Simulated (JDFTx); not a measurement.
Single-point calculation of MoSe$_{2}$

System: MoSe$_{2}$ (P6₃/mmc, 6 atoms in the cell).
Method: Kohn-Sham DFT of a periodic cell, PBE, PseudoDojo-SR-PBE-0.5-standard, no spin polarisation (JDFTx 1.7.0 (patched build)).

The structure derives from an entry of the Crystallography Open Database.

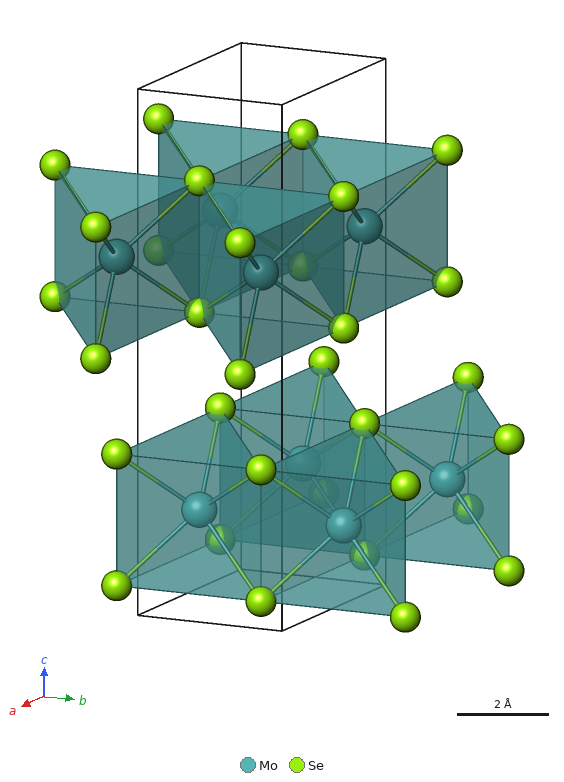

Fig. 1: The structure as given in the input (polyhedral view of the cell of the calculation, repeated 2 × 2 × 1, seen at an oblique angle; polyhedra are completed across the faces of the cell).

Input file
```
lattice \
    6.2134194978    -3.1067097489     0.0000000000 \
    0.0000000000     5.3809791294     0.0000000000 \
    0.0000000000     0.0000000000    24.3774670077
coords-type Lattice
ion Mo     0.6666666667     0.3333333333     0.7500000000 1
ion Mo     0.3333333333     0.6666666667     0.2500000000 1
ion Se     0.6666666667     0.3333333333     0.3750000000 1
ion Se     0.3333333333     0.6666666667     0.8750000000 1
ion Se     0.6666666667     0.3333333333     0.1250000000 1
ion Se     0.3333333333     0.6666666667     0.6250000000 1

ion-species pseudo/Mo.upf
ion-species pseudo/Se.upf
elec-cutoff 43 344
elec-ex-corr gga-PBE
kpoint-folding 9 9 2
elec-smearing Fermi 0.0018374661
elec-n-bands 57
electronic-SCF nIterations 100 energyDiffThreshold 1e-09
electronic-minimize nIterations 30 energyDiffThreshold 1e-7
converge-empty-states yes
forces-output-coords Cartesian

dump-name run.$VAR
dump End Ecomponents EigStats BandEigs Kpoints Forces Stress ElecDensity Dtot KEdensity
```

Command:
```bash
jdftx -c 1 -i MoSe2.in -o MoSe2.out
```

Output
```
*************** JDFTx 1.7.0 (patched build) ***************

Input parsed successfully to the following command list (including defaults):
[... the input with its defaults ...]

---------- Setting up symmetries ----------

Found 24 point-group symmetries of the bravais lattice
Found 24 space-group symmetries with basis
Applied RMS atom displacement 3.58732e-10 bohrs to make symmetries exact.

---------- Initializing the Grid ----------
R =
[      6.21342     -3.10671            0  ]
[            0      5.38098            0  ]
[            0            0      24.3775  ]
unit cell volume = 815.043
G =
[    1.01123   0.583833         -0  ]
[          0    1.16767          0  ]
[          0         -0   0.257746  ]
Minimum fftbox size, Smin = [  52  52  204  ]
Chosen fftbox size, S = [  54  54  210  ]

---------- Initializing tighter grid for wavefunction operations ----------
R =
[      6.21342     -3.10671            0  ]
[            0      5.38098            0  ]
[            0            0      24.3775  ]
unit cell volume = 815.043
G =
[    1.01123   0.583833         -0  ]
[          0    1.16767          0  ]
[          0         -0   0.257746  ]
Minimum fftbox size, Smin = [  40  40  144  ]
Chosen fftbox size, S = [  40  40  144  ]

---------- Exchange Correlation functional ----------
Initalized PBE GGA exchange.
Initalized PBE GGA correlation.

---------- Setting up pseudopotentials ----------
Width of ionic core gaussian charges (only for fluid interactions / plotting) set to 0

Reading pseudopotential file 'pseudo/Mo.upf':
  'Mo' pseudopotential, 'PBE' functional
  Generated using ONCVPSP code by D. R. Hamann
  14 valence electrons, 4 orbitals, 6 projectors, 1001 radial grid points, with lMax = 2
    4S    l: 0   occupation:  2.0   eigenvalue: -2.364714
    4P    l: 1   occupation:  6.0   eigenvalue: -1.414320
    4D    l: 2   occupation:  5.0   eigenvalue: -0.137921
    5S    l: 0   occupation:  1.0   eigenvalue: -0.150182
  Core radius for overlap checks: 1.35 bohrs.

Reading pseudopotential file 'pseudo/Se.upf':
  'Se' pseudopotential, 'PBE' functional
  Generated using ONCVPSP code by D. R. Hamann
  16 valence electrons, 3 orbitals, 6 projectors, 1001 radial grid points, with lMax = 2
    3D    l: 2   occupation: 10.0   eigenvalue: -1.952304
    4S    l: 0   occupation:  2.0   eigenvalue: -0.635300
    4P    l: 1   occupation:  4.0   eigenvalue: -0.239292
  Core radius for overlap checks: 1.83 bohrs.

Initialized 2 species with 6 total atoms.

Folded 1 k-points by 9x9x2 to 162 k-points.

---------- Setting up k-points, bands, fillings ----------
Reduced to 24 k-points under symmetry.
Computing the number of bands and number of electrons
Calculating initial fillings.
nElectrons:  92.000000   nBands: 57   nStates: 24

----- Setting up reduced wavefunction bases (one per k-point) -----
average nbasis = 10976.438 , ideal nbasis = 10976.838

---------- Setting up ewald sum ----------
Optimum gaussian width for ewald sums = 2.764469 bohr.
Real space sum over 1183 unit cells with max indices [  6  6  3  ]
Reciprocal space sum over 3751 terms with max indices [  5  5  15  ]

---------- Allocating electronic variables ----------
Initializing wave functions:  linear combination of atomic orbitals
Note: number of bands (57) exceeds available atomic orbitals (56)
Mo pseudo-atom occupations:   s ( 2 2 )  p ( 6 )  d ( 4 )
Se pseudo-atom occupations:   s ( 2 )  p ( 4 )  d ( 10 )
	FillingsUpdate:  mu: +0.945617714  nElectrons: 92.000000
LCAOMinimize: Iter:   0  F: -580.7744623773253352  |grad|_K:  1.763e-02  alpha:  1.000e+00
LCAOMinimize: 	Step increased F by 6.044410e-01, reducing alpha to 4.256536e-02.
	FillingsUpdate:  mu: +0.775908078  nElectrons: 92.000000
LCAOMinimize: Iter:   1  F: -581.7181860182930677  |grad|_K:  1.082e-02  alpha:  4.257e-02  linmin: -2.317e-01  cgtest:  9.854e-01
[... 16 lines of inner loops ...]
LCAOMinimize: Iter:   7  F: -582.2612119452008983  |grad|_K:  2.863e-06  alpha:  5.742e-01  linmin:  3.080e-06  cgtest: -2.598e-03
	FillingsUpdate:  mu: +0.502576104  nElectrons: 92.000000
LCAOMinimize: Iter:   8  F: -582.2612120165089209  |grad|_K:  3.091e-07  alpha:  2.233e-01  linmin:  1.606e-04  cgtest:  5.076e-03
LCAOMinimize: Converged (|Delta F|<1.000000e-06 for 2 iters).

-------- Electronic minimization -----------
Will mix electronic density at each iteration.
	FillingsUpdate:  mu: +0.502576104  nElectrons: 92.000000
	FillingsUpdate:  mu: +0.492422367  nElectrons: 92.000000
SCF: Cycle:  0   F: -582.409393385760495   dF: -1.482e-01   |Residual|: 1.948e-01   |deigs|: 5.097e-02
	FillingsUpdate:  mu: +0.493568759  nElectrons: 92.000000
SCF: Cycle:  1   F: -582.524078549925093   dF: -1.147e-01   |Residual|: 9.362e-02   |deigs|: 8.598e-03
	FillingsUpdate:  mu: +0.491761623  nElectrons: 92.000000
SCF: Cycle:  2   F: -582.547490342196738   dF: -2.341e-02   |Residual|: 3.261e-02   |deigs|: 4.788e-03
	FillingsUpdate:  mu: +0.495465506  nElectrons: 92.000000
SCF: Cycle:  3   F: -582.550080047300412   dF: -2.590e-03   |Residual|: 1.829e-02   |deigs|: 3.087e-03
	FillingsUpdate:  mu: +0.495086246  nElectrons: 92.000000
SCF: Cycle:  4   F: -582.550397387066369   dF: -3.173e-04   |Residual|: 5.969e-03   |deigs|: 1.502e-03
	FillingsUpdate:  mu: +0.495477249  nElectrons: 92.000000
SCF: Cycle:  5   F: -582.550481518847732   dF: -8.413e-05   |Residual|: 3.113e-03   |deigs|: 5.089e-04
	FillingsUpdate:  mu: +0.495704436  nElectrons: 92.000000
SCF: Cycle:  6   F: -582.550490476514483   dF: -8.958e-06   |Residual|: 7.599e-04   |deigs|: 2.784e-04
	FillingsUpdate:  mu: +0.495765709  nElectrons: 92.000000
SCF: Cycle:  7   F: -582.550492409054755   dF: -1.933e-06   |Residual|: 4.427e-04   |deigs|: 5.565e-05
	FillingsUpdate:  mu: +0.495753481  nElectrons: 92.000000
SCF: Cycle:  8   F: -582.550492953505568   dF: -5.445e-07   |Residual|: 7.610e-05   |deigs|: 3.149e-05
	FillingsUpdate:  mu: +0.495753941  nElectrons: 92.000000
SCF: Cycle:  9   F: -582.550493088759367   dF: -1.353e-07   |Residual|: 6.627e-05   |deigs|: 1.367e-05
	FillingsUpdate:  mu: +0.495755180  nElectrons: 92.000000
SCF: Cycle: 10   F: -582.550493161687200   dF: -7.293e-08   |Residual|: 4.479e-05   |deigs|: 1.538e-05
	FillingsUpdate:  mu: +0.495756049  nElectrons: 92.000000
SCF: Cycle: 11   F: -582.550493203097062   dF: -4.141e-08   |Residual|: 2.032e-05   |deigs|: 1.065e-05
	FillingsUpdate:  mu: +0.495755662  nElectrons: 92.000000
SCF: Cycle: 12   F: -582.550493222369141   dF: -1.927e-08   |Residual|: 3.797e-06   |deigs|: 9.054e-06
	FillingsUpdate:  mu: +0.495755547  nElectrons: 92.000000
SCF: Cycle: 13   F: -582.550493232531835   dF: -1.016e-08   |Residual|: 3.748e-06   |deigs|: 7.629e-06
	FillingsUpdate:  mu: +0.495755302  nElectrons: 92.000000
SCF: Cycle: 14   F: -582.550493238581112   dF: -6.049e-09   |Residual|: 1.547e-06   |deigs|: 1.007e-05
	FillingsUpdate:  mu: +0.495755296  nElectrons: 92.000000
SCF: Cycle: 15   F: -582.550493241575055   dF: -2.994e-09   |Residual|: 1.164e-06   |deigs|: 5.893e-06
	FillingsUpdate:  mu: +0.495755247  nElectrons: 92.000000
SCF: Cycle: 16   F: -582.550493243542860   dF: -1.968e-09   |Residual|: 1.034e-06   |deigs|: 6.543e-06
	FillingsUpdate:  mu: +0.495755184  nElectrons: 92.000000
SCF: Cycle: 17   F: -582.550493244482709   dF: -9.398e-10   |Residual|: 8.118e-07   |deigs|: 4.817e-06
	FillingsUpdate:  mu: +0.495755146  nElectrons: 92.000000
SCF: Cycle: 18   F: -582.550493245041025   dF: -5.583e-10   |Residual|: 4.287e-07   |deigs|: 3.733e-06
SCF: Converged (|Delta E|<1.000000e-09 for 2 iters).

Setting wave functions to eigenvectors of Hamiltonian
Converging empty states (this may take a while):
EmptyStates: None of the convergence criteria satisfied.
|deigs|: 2.475e-04

# Stress tensor in Cartesian coordinates [Eh/a0^3]:
[ -0.000217556            0            0  ]
[            0 -0.000217556            0  ]
[            0            0 -0.000400769  ]

# Ionic positions in lattice coordinates:
ion Mo   0.666666666666667   0.333333333333333   0.750000000000000 1
ion Mo   0.333333333333333   0.666666666666667   0.250000000000000 1
ion Se   0.666666666666667   0.333333333333333   0.375000000000000 1
ion Se   0.333333333333333   0.666666666666667   0.875000000000000 1
ion Se   0.666666666666667   0.333333333333333   0.125000000000000 1
ion Se   0.333333333333333   0.666666666666667   0.625000000000000 1

# Forces in Cartesian coordinates:
force Mo   0.000000000000000   0.000000000000000   0.000000000000000 1
force Mo  -0.000000000000000   0.000000000000000   0.000000000000000 1
force Se  -0.000000000000000   0.000000000000000   0.021816160875938 1
force Se  -0.000000000000000  -0.000000000000000   0.021816160875938 1
force Se  -0.000000000000000   0.000000000000000  -0.021816160875938 1
force Se  -0.000000000000000  -0.000000000000000  -0.021816160875940 1

# Energy components:
   Eewald =     -361.5532969802181356
       EH =      177.8509327613290623
     Eloc =     -487.6584128380382595
      Enl =     -195.2451550530664690
      Exc =     -117.6517853994890572
 Exc_core =       43.0912138599820764
       KE =      358.6160106466372781
-------------------------------------
     Etot =     -582.5504930028635044
       TS =        0.0000002421775496
-------------------------------------
        F =     -582.5504932450410251

IonicMinimize: Iter:   0  F: -582.550493245041025  |grad|_K:  1.028e-02
IonicMinimize: None of the convergence criteria satisfied after 0 iterations.

#--- Lowdin population analysis ---
# oxidation-state Mo +0.152 +0.152
# oxidation-state Se +0.011 +0.011 +0.011 +0.011

Dumping 'run.eigStats' ...
	eMin: -1.771339 at state 0 ( [ +0.000000 +0.000000 +0.000000 ] spin 0 )
	HOMO: +0.481765 at state 0 ( [ +0.000000 +0.000000 +0.000000 ] spin 0 )
	mu  : +0.495755
	LUMO: +0.514235 at state 22 ( [ +0.333333 +0.333333 +0.000000 ] spin 0 )
	eMax: +0.801713 at state 3 ( [ +0.000000 +0.111111 +0.500000 ] spin 0 )
	HOMO-LUMO gap: +0.032470
	Optical gap  : +0.050640 at state 22 ( [ +0.333333 +0.333333 +0.000000 ] spin 0 )
WARNING: the last solve of the electrons (or of bands or displaced states from it) ended unconverged.
Done!
```

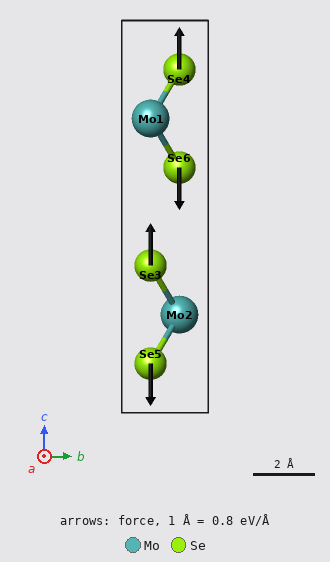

Fig. 2: Forces on the atoms as black arrows (ball-and-stick view of the cell of the calculation, along the a axis; atoms are numbered from 1 in the order of the input). The largest act on all 4 Se atoms (1.12 eV/Å). The geometry is not a stationary point of this energy.

Summary

- outcome: converged
- space group (tolerance 0.01 Å): P6₃/mmc (194)
- electrons treated: 92
- free energy: −15852.0065 eV
- gap on the k-point mesh: 0.88 eV
- pressure: 8.20 GPa
- largest force (length of the vector): 1.122 eV/Å
- hardware: 1 thread of Intel Xeon @ 2.90GHz (Ice Lake), 16 GiB of memory available, shared host
- wall time: 11 min
- peak memory: 0.8 GiB

Remarks

Notes on the run: WARNING: the last solve of the electrons (or of bands or displaced states from it) ended unconverged.
